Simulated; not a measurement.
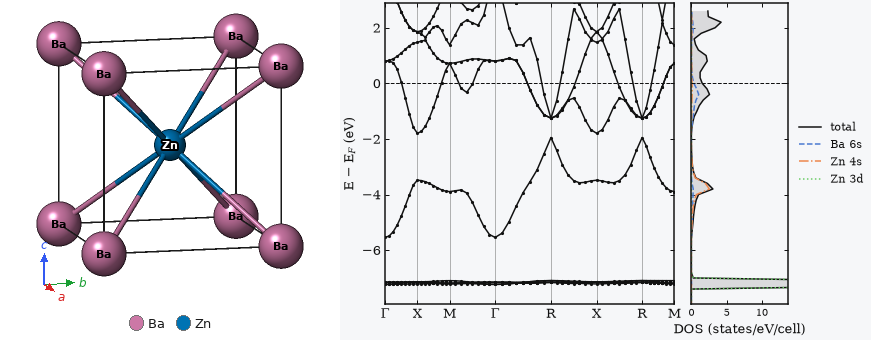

What does this figure show?

Band structure and density of states of BaZn, space group Pm-3m, 2 atoms in the cell, beside the structure. Method: DFT, r2SCAN, PAW with the program's default frozen-core files, scalar-relativistic, no spin polarisation, 10×10×10 k mesh, 500 eV cutoff, Fermi-Dirac smearing of 0.03 eV. Energies are counted from the Fermi level. The path runs straight from each named point to the next. The partial curves are projected on Löwdin-orthogonalised atomic shells; they sum to less than the total at higher energies, where shells without a projector contribute.

A metal: 3 bands cross the Fermi level along this path. Bands cross the Fermi level on every line of the path. At X the nearest levels lie 1.80 eV below and 1.47 eV above the Fermi level. The density of states at the Fermi level is about 1.7 per eV and cell (mean within 0.25 eV), or 0.83 per atom.

Run time: the run behind this (2 atoms in its input) took 18 s (wall time) on one thread (processor not recorded). The program was a development build.
